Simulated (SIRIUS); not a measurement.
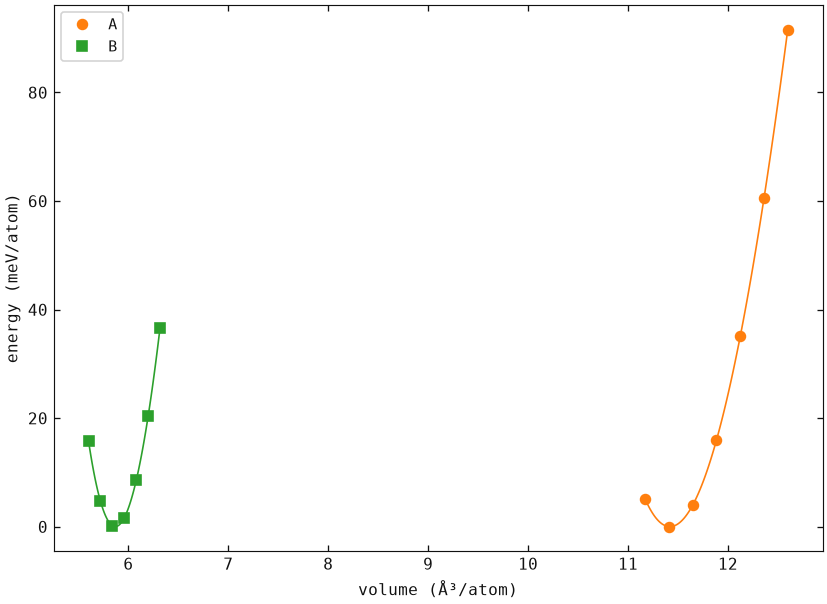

The figure compares two calculations of the energy against volume, each curve from its own zero. The first is for RuN, space group F-43m (No. 216).

The cell holds 2 atoms.

Method: plane-wave DFT, no spin polarisation; energies at scaled volumes of the given cell, shape and fractions fixed, counted from the fit's minimum, third-order Birch-Murnaghan fit (SIRIUS 7.10.0). Level: PBEsol.

k mesh 10×10×10; occupations Fermi–Dirac; smearing width 0.05 eV; potentials dojo sr pbesol 0.4.1 standard; wave cutoff 1152 eV; density cutoff 4606 eV.

In the second, Ru is replaced by B on all its sites, which gives BN in the same structure. The second calculation uses k mesh 13×13×13.

Q: Which of A and B is the second calculation, and what did the change do?

A: B. The equilibrium volume falls from 11.42 to 5.87 Å³/atom (−49 %) and the bulk modulus rises from 290 to 385 GPa (+33 %).

V0 and the bulk modulus come from third-order Birch–Murnaghan fits.

Of two timed runs behind this (PBEsol equation of state; inputs of 2 atoms), the shorter needed 65 s of wall time and the longer 4.1 min, on one thread of Arm Neoverse V2 or Intel Xeon 6975P-C (Granite Rapids). The hosts were shared with other jobs.
